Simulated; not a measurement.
System: Au, space group P6_3/mmc (No. 194).

Structure:
```xyz
2
Lattice="2.9000 0.0000 0.0000 -1.4500 2.5115 0.0000 0.0000 0.0000 4.8800" Properties=species:S:1:pos:R:3 pbc="T T T"
Au    1.4500    0.8372    1.2200
Au    0.0000    1.6743    3.6600
```

Method: plane-wave DFT, no spin polarisation; energies at scaled volumes of the given cell, shape and fractions fixed, counted from the fit's minimum, third-order Birch-Murnaghan fit. Level: r2SCAN.

k mesh 11×11×6; occupations Fermi–Dirac; smearing width 0.05 eV; potentials built-in PAW; wave cutoff 500 eV; density cutoff 2000 eV.

Describe the result: the energy against volume. The volume takes the values 16.70, 17.06, 17.42, 17.77, 18.13, 18.48, 18.84 Å³/atom.

A third-order Birch–Murnaghan fit gives V0 = 17.57 Å³/atom, B0 = 153 GPa and B′ = 5.8. The energy is 23.02 meV/atom at volume 16.70 Å³/atom and 37.00 meV/atom at 18.84 Å³/atom; the lowest computed point is at volume 17.42 Å³/atom (0.69 meV/atom), and no other minimum shows.

```tsv
volume (Å³/atom)	energy (meV/atom)
16.70	23.02
17.06	7.67
17.42	0.69
17.77	1.03
18.13	7.73
18.48	19.97
18.84	37.00
```

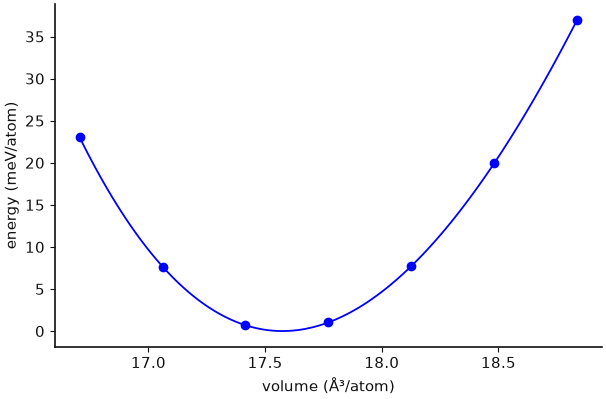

Note: spin-orbit coupling left out, heavy elements; the atomic fractions, and in a volume scan the shape, are frozen while scaling, which makes layered, chain and framework solids too stiff.

Timing: the r2SCAN equation of state behind this (2 atoms in its input) took 77 s of wall time on 2 threads of Intel Xeon at 2.5 GHz (Skylake/Cascade Lake). The host was shared, and the program was a development build.
